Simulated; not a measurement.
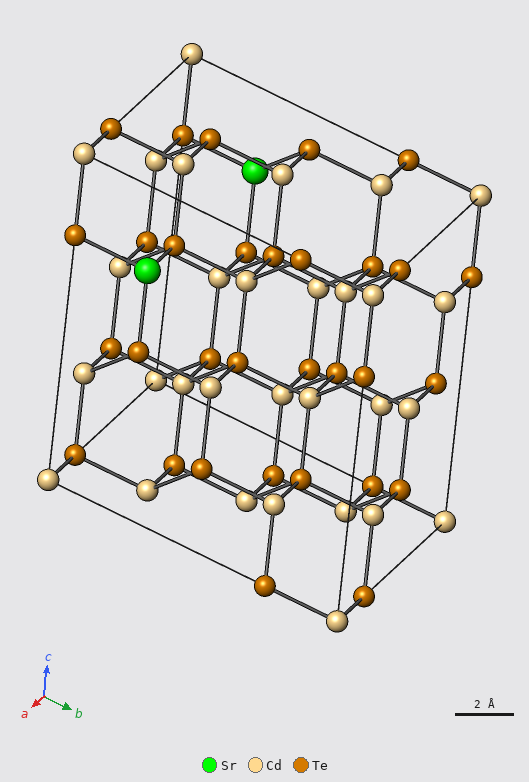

Figure 1. The structure as given in the input (ball-and-stick view of the cell of the calculation, seen slightly off an axis). An atom can appear more than once, as a periodic image. Near neighbours in the periodic cell (some may lie outside the picture): Sr has 4 Te at 2.87 Å; Cd has 4 Te at 2.87 Å; Te has 3 Cd at 2.87 Å and 1 Sr at 2.87 Å; Te has 4 Cd at 2.87 Å.

**Run report: SrCd₁₅Te₁₆, geometry relaxation (part 1 of 2)**

System: SrCd₁₅Te₁₆ (defect cell, 32 atoms in the cell).
Method: DFT PBE, scalar-relativistic, plane waves, PAW, no spin polarisation.

The structure derives from a Materials Project entry. It belongs to a series of runs on one base structure; here: Sr on a Cd site (a), charge +0, atoms relaxed at the host's cell.

### Log
```
Engine: dft, x86_64-unknown-linux-gnu
Pseudopotentials: kind: paw
Pseudopotential: Sr, paw, valence charge 10, recommended cutoff 420 eV (normal), Sr.paw
Pseudopotential: Cd, paw, valence charge 20, recommended cutoff 420 eV (normal), Cd.paw
Pseudopotential: Te, paw, valence charge 16, recommended cutoff 420 eV (normal), Te.paw
Functional definition: PBE
  parameter kappa = 0.804
  parameter beta = 0.06672455060314922
  exchange = pbe_x(kappa = kappa, mu = beta*pi^2/3)
  correlation = pbe_c(beta = beta)
Crystal: 32 atoms, lattice volume = 1160.082 Å³
Basis set: ecut = 420 eV, 22663 PW (Γ), exchange–correlation on 160×160×160 points (8 copies of the dense FFT grid, shifted against one another)
Bands: 340, of which v1, the nominal top of the filled ones, is band 283 counted from 1 (282 counted from 0)
Symmetry: 24 space group operations
Space group: I-43m (ITA 217), of the structure as read, at distance tolerance 1.1e-4 Å
k-points: 2 of 8 (time reversal used)
Non-local potential: Sr, projectors of the file, l = 0: 3, l = 1: 2, l = 2: 2
Non-local potential: Cd, projectors of the file, l = 0: 3, l = 1: 2, l = 2: 2, l = 3: 1
Non-local potential: Te, projectors of the file, l = 0: 2, l = 1: 2, l = 2: 2, l = 3: 2
PAW form: soft (Blöchl's): semilocal exchange-correlation on the pseudo side does not see the compensation charge
PAW one-centre angular grid: Sr, 110 points (default); XC on 64 Gauss nodes
PAW one-centre angular grid: Cd, 590 points (default); XC on 64 Gauss nodes
PAW one-centre angular grid: Te, 590 points (default); XC on 64 Gauss nodes
Initial density: superposition of atomic densities (neutral atoms: chi_scale 0, normalization atom), corrected by the library's trained network
Initial wavefunctions: pseudopotential atomic-orbital guess
Functional: x = pbe(κ = 0.804, μ = 0.2195149727645171), c = pbe(β = 0.06672455060314922)
SCF iter   1: F=—  HF=-239055.860449 eV  |F-HF|=—  |Δ(HF+E_count)|=         —  Δρ=1.45e-3  dr2=7.33e-2  ethr=1.77e-3  ⟨swp⟩=6.0  Hψ=2596  notcnv=0  defer=56
preconditioner: auto → Resta (q_TF=auto, 2.421 Å⁻¹)  ε∞=3.8  [insulator: Δε(μ)=2.176 eV  Ē_g=10.960 eV  σ=0.010 eV  W_gap=1.00  n_scr=320 (ndim 8)  ℏωp=18.4 eV  f_vac=0.202  D(μ)=0.00/eV (n_scr^D=0)  ε∞_Penn≈3.8]
SCF iter   2: F=—  HF=-239055.852048 eV  |F-HF|=—  |Δ(HF+E_count)|=   8.40e-3  Δρ=7.18e-4  dr2=1.45e-2  ethr=1.30e-5  ⟨swp⟩=3.0  Hψ=1086  notcnv=0  defer=104
SCF iter   3: F=—  HF=-239055.852518 eV  |F-HF|=—  |Δ(HF+E_count)|=   4.70e-4  Δρ=1.92e-4  dr2=1.11e-3  ethr=2.56e-6  ⟨swp⟩=2.0  Hψ=864  notcnv=0  defer=104
SCF iter   4: F=—  HF=-239055.853206 eV  |F-HF|=—  |Δ(HF+E_count)|=   6.89e-4  Δρ=8.87e-5  dr2=2.01e-4  ethr=1.96e-7  ⟨swp⟩=2.0  Hψ=860  notcnv=0  defer=104
SCF iter   5: F=—  HF=-239055.853547 eV  |F-HF|=—  |Δ(HF+E_count)|=   3.41e-4  Δρ=3.03e-5  dr2=1.40e-5  ethr=3.56e-8  ⟨swp⟩=2.0  Hψ=854  notcnv=0  defer=104
SCF iter   6: F=-239055.853582 eV  HF=-239055.853580 eV  |F-HF|=1.54e-6  |Δ(HF+E_count)|=   3.28e-5  Δρ=1.25e-5  dr2=1.56e-6  ethr=2.48e-9  ⟨swp⟩=19.5  Hψ=7668  notcnv=0
SCF 1 converged in 6 iterations: F = -239055.853582 eV  dr2 = 1.56e-6
  greatest PAW one-centre occupation: 1.000 electrons in one spin orbital (limit 2), on the Cd atom at site 2 (counted from 0), in its partial waves of l = 0
relax step   1: F+E_penalty+E_count = -239055.85358160 eV  Δ(F+E_penalty+E_count) = +0.000e0 eV  max|allowed force component| = 1.089e0 eV/Å  Δτ_max = 0.0000 Å  (6 SCF iters, dr2 threshold 1.56e-5 eV, accepted)
Initial density: handed on by an earlier stage of this run
Initial wavefunctions: those handed on with the density
iter 1 solved again at ethr=3.10e-5 eV; its pass at ethr=3.10e-3 eV (dr2=1.76e-1 eV) is discarded
SCF iter   1: F=—  HF=-239056.764282 eV  |F-HF|=—  |Δ(HF+E_count)|=         —  Δρ=3.53e-3  dr2=1.80e-1  ethr=3.10e-5  ⟨swp⟩=2.0  Hψ=2313  notcnv=0  defer=104
preconditioner: auto → Resta (q_TF=auto, 2.421 Å⁻¹)  ε∞=3.8  [insulator: Δε(μ)=2.195 eV  Ē_g=10.975 eV  σ=0.010 eV  W_gap=1.00  n_scr=320 (ndim 8)  ℏωp=18.4 eV  f_vac=0.201  D(μ)=0.00/eV (n_scr^D=0)  ε∞_Penn≈3.8]
SCF iter   2: F=—  HF=-239056.719585 eV  |F-HF|=—  |Δ(HF+E_count)|=   4.47e-2  Δρ=1.70e-3  dr2=4.75e-2  ethr=3.10e-5  ⟨swp⟩=2.5  Hψ=913  notcnv=0  defer=104
SCF iter   3: F=—  HF=-239056.706529 eV  |F-HF|=—  |Δ(HF+E_count)|=   1.31e-2  Δρ=2.58e-4  dr2=1.16e-3  ethr=8.40e-6  ⟨swp⟩=3.0  Hψ=919  notcnv=0  defer=104
SCF iter   4: F=—  HF=-239056.706347 eV  |F-HF|=—  |Δ(HF+E_count)|=   1.82e-4  Δρ=8.53e-5  dr2=9.99e-5  ethr=2.04e-7  ⟨swp⟩=2.0  Hψ=950  notcnv=0  defer=104
SCF iter   5: F=-239056.706375 eV  HF=-239056.706374 eV  |F-HF|=9.11e-7  |Δ(HF+E_count)|=   2.75e-5  Δρ=3.30e-5  dr2=1.43e-5  ethr=1.31e-8  ⟨swp⟩=19.5  Hψ=7238  notcnv=0
SCF 2 converged in 5 iterations: F = -239056.706375 eV  dr2 = 1.43e-5
  greatest PAW one-centre occupation: 1.000 electrons in one spin orbital (limit 2), on the Cd atom at site 12 (counted from 0), in its partial waves of l = 0
relax step   2: F+E_penalty+E_count = -239056.70637529 eV  Δ(F+E_penalty+E_count) = -8.528e-1 eV  max|allowed force component| = 2.037e-1 eV/Å  Δτ_max = 0.1970 Å  (5 SCF iters, dr2 threshold 7.41e-5 eV, accepted)
SCF iter   1: F=—  HF=-239056.838707 eV  |F-HF|=—  |Δ(HF+E_count)|=         —  Δρ=2.63e-3  dr2=6.54e-2  ethr=1.68e-4  ⟨swp⟩=5.0  Hψ=1383  notcnv=0  defer=104
preconditioner: auto → Resta (q_TF=auto, 2.421 Å⁻¹)  ε∞=3.8  [insulator: Δε(μ)=2.191 eV  Ē_g=10.968 eV  σ=0.010 eV  W_gap=1.00  n_scr=320 (ndim 8)  ℏωp=18.4 eV  f_vac=0.200  D(μ)=0.00/eV (n_scr^D=0)  ε∞_Penn≈3.8]
SCF iter   2: F=—  HF=-239056.823671 eV  |F-HF|=—  |Δ(HF+E_count)|=   1.50e-2  Δρ=1.28e-3  dr2=1.37e-2  ethr=1.16e-5  ⟨swp⟩=4.0  Hψ=1246  notcnv=0  defer=104
SCF iter   3: F=—  HF=-239056.822032 eV  |F-HF|=—  |Δ(HF+E_count)|=   1.64e-3  Δρ=2.91e-4  dr2=1.05e-3  ethr=2.43e-6  ⟨swp⟩=2.0  Hψ=896  notcnv=0  defer=104
SCF iter   4: F=—  HF=-239056.822850 eV  |F-HF|=—  |Δ(HF+E_count)|=   8.19e-4  Δρ=6.58e-5  dr2=4.93e-5  ethr=1.85e-7  ⟨swp⟩=2.0  Hψ=860  notcnv=0  defer=104
SCF iter   5: F=—  HF=-239056.822872 eV  |F-HF|=—  |Δ(HF+E_count)|=   2.15e-5  Δρ=2.62e-5  dr2=8.60e-6  ethr=8.72e-9  ⟨swp⟩=2.0  Hψ=1040  notcnv=0  defer=104
SCF iter   6: F=-239056.822880 eV  HF=-239056.822880 eV  |F-HF|=1.18e-7  |Δ(HF+E_count)|=   7.77e-6  Δρ=1.26e-5  dr2=1.71e-6  ethr=4.58e-10  ⟨swp⟩=19.0  Hψ=6789  notcnv=0
SCF 3 converged in 6 iterations: F = -239056.822880 eV  dr2 = 1.71e-6
  greatest PAW one-centre occupation: 1.000 electrons in one spin orbital (limit 2), on the Cd atom at site 10 (counted from 0), in its partial waves of l = 0
relax step   3: F+E_penalty+E_count = -239056.82287968 eV  Δ(F+E_penalty+E_count) = -1.165e-1 eV  max|allowed force component| = 7.075e-2 eV/Å  Δτ_max = 0.0660 Å  (6 SCF iters, dr2 threshold 2.59e-6 eV, accepted)
SCF iter   1: F=—  HF=-239056.832517 eV  |F-HF|=—  |Δ(HF+E_count)|=         —  Δρ=5.56e-4  dr2=3.04e-3  ethr=5.68e-6  ⟨swp⟩=4.0  Hψ=1203  notcnv=0  defer=104
preconditioner: auto → Resta (q_TF=auto, 2.421 Å⁻¹)  ε∞=3.8  [insulator: Δε(μ)=2.185 eV  Ē_g=10.966 eV  σ=0.010 eV  W_gap=1.00  n_scr=320 (ndim 8)  ℏωp=18.4 eV  f_vac=0.200  D(μ)=0.00/eV (n_scr^D=0)  ε∞_Penn≈3.8]
SCF iter   2: F=—  HF=-239056.831658 eV  |F-HF|=—  |Δ(HF+E_count)|=   8.58e-4  Δρ=2.63e-4  dr2=6.82e-4  ethr=5.36e-7  ⟨swp⟩=2.0  Hψ=1108  notcnv=0  defer=104
SCF iter   3: F=—  HF=-239056.831537 eV  |F-HF|=—  |Δ(HF+E_count)|=   1.21e-4  Δρ=5.54e-5  dr2=3.57e-5  ethr=1.20e-7  ⟨swp⟩=2.0  Hψ=902  notcnv=0  defer=104
SCF iter   4: F=—  HF=-239056.832431 eV  |F-HF|=—  |Δ(HF+E_count)|=   8.94e-4  Δρ=1.47e-5  dr2=3.04e-6  ethr=6.30e-9  ⟨swp⟩=2.0  Hψ=902  notcnv=0  defer=104
SCF iter   5: F=—  HF=-239056.832432 eV  |F-HF|=—  |Δ(HF+E_count)|=   1.42e-6  Δρ=5.25e-6  dr2=4.77e-7  ethr=5.37e-10  ⟨swp⟩=2.0  Hψ=1040  notcnv=0  defer=104
SCF iter   6: F=—  HF=-239056.832433 eV  |F-HF|=—  |Δ(HF+E_count)|=   4.41e-7  Δρ=3.06e-6  dr2=1.13e-7  ethr=1.77e-11  ⟨swp⟩=16.5  Hψ=5296  notcnv=0
SCF iter   7: F=-239056.832433 eV  HF=-239056.832433 eV  |F-HF|=1.55e-8  |Δ(HF+E_count)|=   3.90e-8  Δρ=7.94e-7  dr2=1.04e-8  ethr=1.77e-11  ⟨swp⟩=9.0  Hψ=4018  notcnv=0
SCF 4 converged in 7 iterations: F = -239056.832433 eV  dr2 = 1.04e-8
  greatest PAW one-centre occupation: 1.000 electrons in one spin orbital (limit 2), on the Cd atom at site 7 (counted from 0), in its partial waves of l = 0
relax step   4: F+E_penalty+E_count = -239056.83243299 eV  Δ(F+E_penalty+E_count) = -9.553e-3 eV  max|allowed force component| = 9.889e-3 eV/Å  Δτ_max = 0.0221 Å  (7 SCF iters, accepted)
```

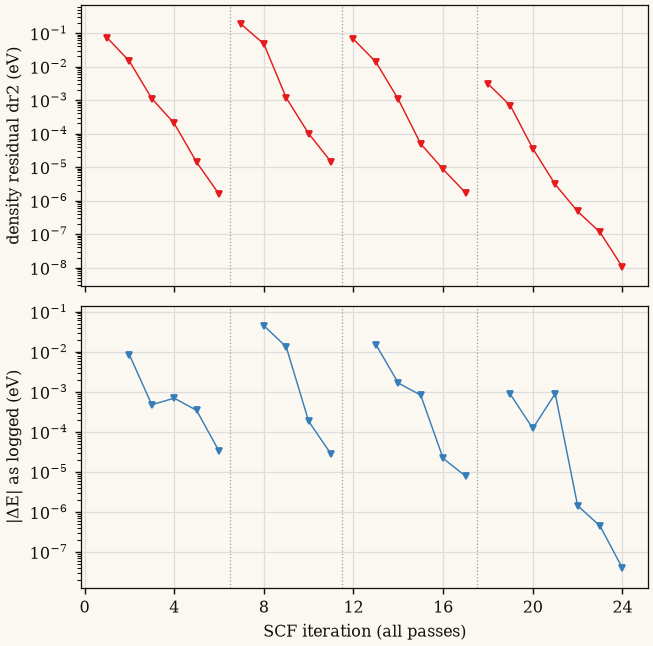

Figure 2. Convergence of the self-consistent field: density residual dr2 and size of the energy change against the SCF iteration. The dotted lines part the SCF passes of the relaxation: geometry steps, rejected trials and re-solves on a re-selected basis. The passes take 6, 5, 6 and 7 iterations.

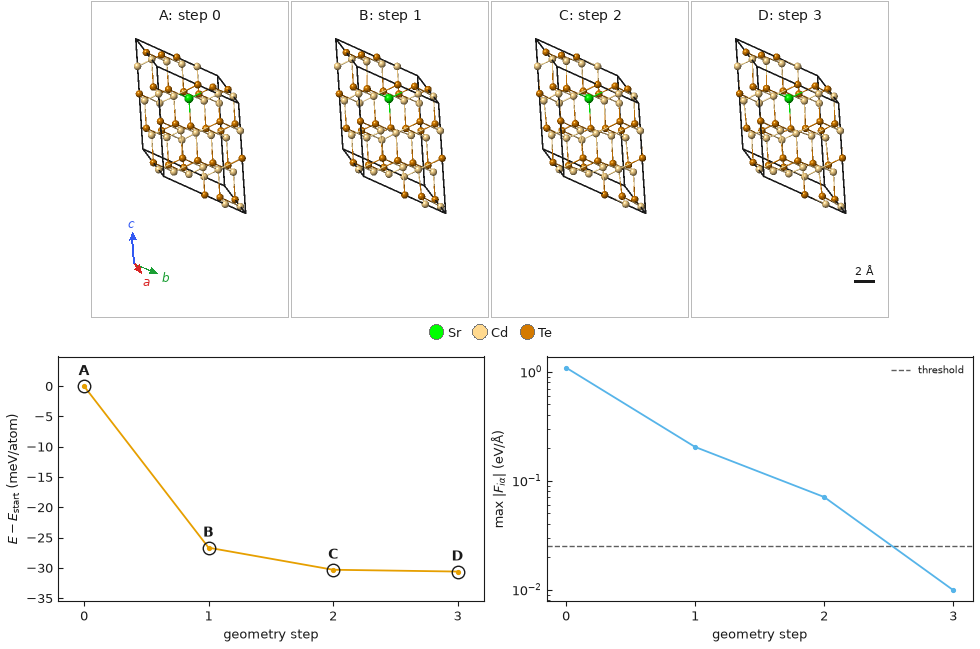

Figure 3. Frames of the relaxation (ball-and-stick view of the cell of the calculation (origin shifted), seen slightly off an axis) above the curves, on which the letters mark them (the first geometry is step 0 here and step 1 in the log).

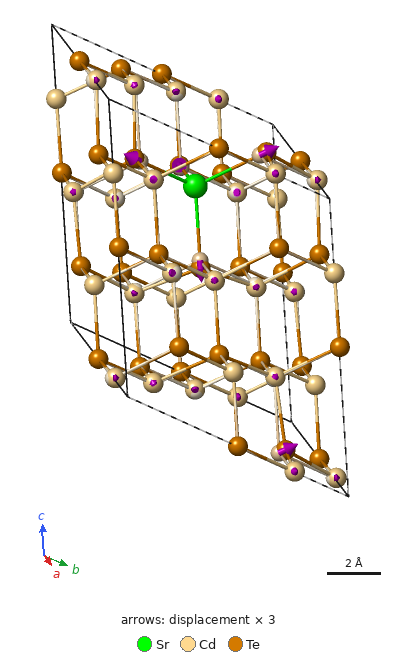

Figure 4. Start (faint) and end (solid) with the displacements as pink arrows, magnified 3 times (ball-and-stick view of the cell of the calculation (origin shifted), seen slightly off an axis). The energy falls by 30.6 meV per atom in 3 geometry steps. Largest force component: 1.1 eV/Å at the start, 0.0099 eV/Å at the end. The largest moves, 0.29 Å, are those of Te17, Te26, Te30 and Te31. By element the largest moves are Te 0.29 Å, Cd 0.08 Å. Sr stays in place. The cell doesn't change. Among the contacts that change: Sr1–Te17 2.866 → 3.151 Å, Cd10–Te19 2.866 → 2.841 Å, Cd10–Te23 2.866 → 2.861 Å. Among the angles that change: Te24–Cd15–Te31 109.5° → 104.3°, Sr1–Te31–Cd2 109.5° → 105.0°, Cd2–Te31–Cd6 109.5° → 113.6°. (Atoms are counted from 1 in the order of the input.)

```
SCF converged after 7 iterations
Free energy (F): -239056.832433 eV
Harris-Foulkes:  -239056.832433 eV  (|F-HF|=1.55e-8)
Internal energy: -239056.832433 eV  (E = F + TS)
E sigma→0 (E₀):  -239056.832433 eV
Fermi energy:    7.427298 eV
--- Per-component energies (eV) ---
  E_band       = -12587.288089
  E_kinetic    = 10700.356870
  E_local      = -87140.614698  (includes V_loc(G=0)·N_el)
  E_nonlocal   = -4258.593603
  E_hartree    = 43745.700235
  E_xc         = -4808.235324
  E_vxc        = -5146.060055  (∫ρ·V_xc dr)
  E_paw        = -138547.617985  (= ΣΔE_a)
  E_vpaw       = -14233.780660  (= ΣTr[D̂ρ^β])
  E_aug_tail   = -0.002636  (compensation charges beyond the density's cutoff)
  E_ewald      = -58747.825291
  E_smearing   = -0.000000  (= −TS)
  E_closure    = -0.000000  (closes the sum)
  Σ components = -239056.832433   (vs F -239056.832433, Δ=0.00e0)
--- Forces (eV/Å), atoms counted from 1 ---
  atom   1  Sr     0.00000000    -0.00000000     0.00000000
  atom   2  Cd    -0.00271699     0.00735326    -0.00735326
  atom   3  Cd    -0.00000000    -0.00000000    -0.00000000
  atom   4  Cd     0.00735326    -0.00735326    -0.00271699
  atom   5  Cd    -0.00271699    -0.00735326     0.00735326
  atom   6  Cd     0.00735326    -0.00271699    -0.00735326
  atom   7  Cd    -0.00735326    -0.00735326     0.00271699
  atom   8  Cd    -0.00000000    -0.00000000     0.00000000
  atom   9  Cd    -0.00735326     0.00271699    -0.00735326
  atom  10  Cd     0.00271699     0.00735326     0.00735326
  atom  11  Cd    -0.00000000     0.00000000     0.00000000
  atom  12  Cd    -0.00735326     0.00735326    -0.00271699
  atom  13  Cd     0.00271699    -0.00735326    -0.00735326
  atom  14  Cd     0.00735326     0.00271699     0.00735326
  atom  15  Cd     0.00735326     0.00735326     0.00271699
  atom  16  Cd    -0.00735326    -0.00271699     0.00735326
  atom  17  Te     0.00988927     0.00988927     0.00988927
  atom  18  Te    -0.00439320     0.00439320    -0.00712681
  atom  19  Te     0.00712681    -0.00439320    -0.00439320
  atom  20  Te     0.00439320    -0.00712681    -0.00439320
  atom  21  Te    -0.00439320    -0.00712681     0.00439320
  atom  22  Te     0.00439320    -0.00439320    -0.00712681
  atom  23  Te     0.00439320     0.00439320     0.00712681
  atom  24  Te    -0.00439320    -0.00439320     0.00712681
  atom  25  Te     0.00439320     0.00712681     0.00439320
  atom  26  Te     0.00988927    -0.00988927    -0.00988927
  atom  27  Te    -0.00439320     0.00712681    -0.00439320
  atom  28  Te    -0.00712681     0.00439320    -0.00439320
  atom  29  Te     0.00712681     0.00439320     0.00439320
  atom  30  Te    -0.00988927     0.00988927    -0.00988927
  atom  31  Te    -0.00988927    -0.00988927     0.00988927
  atom  32  Te    -0.00712681    -0.00439320     0.00439320
  max |Σ_I F_I| component: 8.67e-18 eV/Å
--- Band table (eV) ---
  k-point 0: bands = ["-95.3519", "-95.3519", "-95.3519", "-95.3519", "-95.3519", "-95.3519", "-95.3519", "-95.3519", "-95.3519", "-95.3519", ... 130 levels left out ..., "-28.1735", "-10.2452", "-10.2452", "-10.2452", "-4.0676", "-4.0676", "-4.0676", "-3.9802", "-3.8572", "-3.8572", "-3.8563", "-3.8563", "-3.8563", "-3.8548", "-3.8548", "-3.8548", "-3.6270", "-3.5799", "-3.5799", "-3.5799", "-1.4373", "-1.4373", "-1.4373", "-1.4328", "-1.4328", "-1.4227", "-1.4227", "-1.4227", "-1.3845",
      "-1.3845", "-1.3845", "-1.3822", "-1.3822", "-1.3822", "-1.3819", "-1.3819", "-1.3714", "-1.3701", "-1.3701", "-1.3701", "-1.3689", "-1.3688", "-1.3688", "-1.3688", "-1.3615", "-1.3615", "-1.3613", "-1.3613", "-1.3613", "-1.2950", "-1.2950", "-1.2950", "-1.2831", "-1.2804", "-1.2804", "-1.2804", "-1.2741", "-1.2741", "-1.2741", "-1.2692", "-1.2692", "-1.2692", "-1.2609", "-1.2609", "-1.2451", "-1.2386", "-1.2386", "-1.2386", "-1.2381",
      "-1.2381", "-1.2381", "-1.2316", "-1.2315", "-1.2315", "-1.2307", "-1.2307", "-1.2307", "-1.2227", "-1.2227", "-1.2227", "-1.2186", "-1.2186", "-1.2186", "-0.9546", "-0.9546", "-0.9546", "-0.8809", "-0.8809", "-0.8767", "-0.8767", "-0.8767", "-0.8743", "-0.8743", "-0.8743", "-0.8120", "2.7637", "2.7637", "2.7637", "2.7643", "2.7643", "2.7935", "2.7935", "2.7935", "2.8833", "2.8833", "2.8833", "3.7144", "4.0417", "4.0417",
      "4.0417", "4.4512", "4.7083", "4.7083", "4.7083", "4.7309", "4.7309", "4.7309", "4.7685", "4.7685", "4.8992", "4.8992", "4.8992", "5.3388", "5.3561", "5.3561", "5.3570", "5.3570", "5.3570", "5.3912", "5.4593", "5.4593", "5.4593", "5.6165", "5.6165", "5.6165", "6.2175", "6.2175", "6.2564", "6.2564", "6.2564", "6.2791", "6.2791", "6.2791", "8.5589", "8.5589", "8.5589", "8.7428", "9.4960", "9.4960",
      "9.5075", "9.5075", "9.5075", "9.5176", "9.5176", "9.5176", "9.7071", "9.7071", "9.7071", "10.5399", "10.6694", "10.6694", "10.6694", "10.9365", "10.9365", "11.0928", "11.0928", "11.0928", "11.1725", "11.1725", "11.2843", "11.2843", "11.2843", "11.6071", "11.7465", "11.7465", "11.7465", "11.7551", "11.7551", "11.7551", "11.9967", "11.9967", "11.9967", "12.0024", "12.0024", "12.3389", "12.3389", "12.3389", "12.5497", "12.7169",
      "12.7169", "12.7169", "12.8898", "12.8898", "12.8898", "12.9407", "13.0008", "13.0008", "13.1837", "13.1837", "13.1837"]
```

Timing: the PBE relaxation behind this (32 atoms in its input) took 4.1 min of wall time on 4 threads of Intel Xeon at 2.5 GHz (Skylake/Cascade Lake), with a peak memory of 3.8 GiB. Command: `dft run input.yaml --threads 4 --pin off --max-ram 10240MiB --backend cpu --events-out ev --progress --plain --runs-dir out`. The machine was shared, so the time is rough. The program was a development build.
